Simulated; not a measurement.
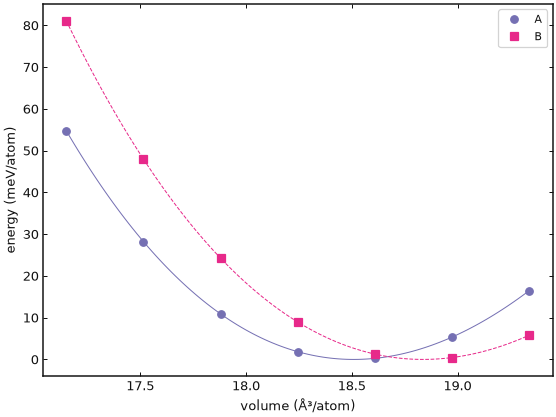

The figure compares two calculations of the energy against volume, each curve from its own zero. The first is for WS₂, space group P6_3/mmc (No. 194).

The cell holds 6 atoms.

Calculation: plane-wave DFT, no spin polarisation; energies at scaled volumes of the given cell, shape and fractions fixed, counted from the fit's minimum, third-order Birch-Murnaghan fit. Level: PBE.

- k mesh: 10×10×3
- occupations: Fermi–Dirac
- smearing width: 0.05 eV
- potentials: built-in PAW
- wave cutoff: 420 eV
- density cutoff: 1680 eV

In the second, the level changes from PBE to RPBE.

**Which of A and B is the second calculation, and what did the change do?**

B. The equilibrium volume rises from 18.51 to 18.84 Å³/atom (+1.8 %) and the bulk modulus falls from 154 to 146 GPa (−5.2 %).

For PBE, limits of the calculation: the atomic fractions, and in a volume scan the shape, are frozen while scaling, which makes layered, chain and framework solids too stiff.

For RPBE, limits of the calculation: the functional was run on potentials made for another functional; the atomic fractions, and in a volume scan the shape, are frozen while scaling, which makes layered, chain and framework solids too stiff.

V0 and the bulk modulus come from third-order Birch–Murnaghan fits.

Wall time of the runs with 6 atoms in the input: PBE single point (7 runs), 2.3 to 3.3 s each; RPBE single point (7 runs), 2.5 to 3.5 s each; PBE equation of state, 18 s; RPBE equation of state, 20 s. They ran on 2 threads of Arm Neoverse V2. The times give a sense of scale, and aren't a controlled comparison. The hosts were shared with other jobs. The program was a development build.
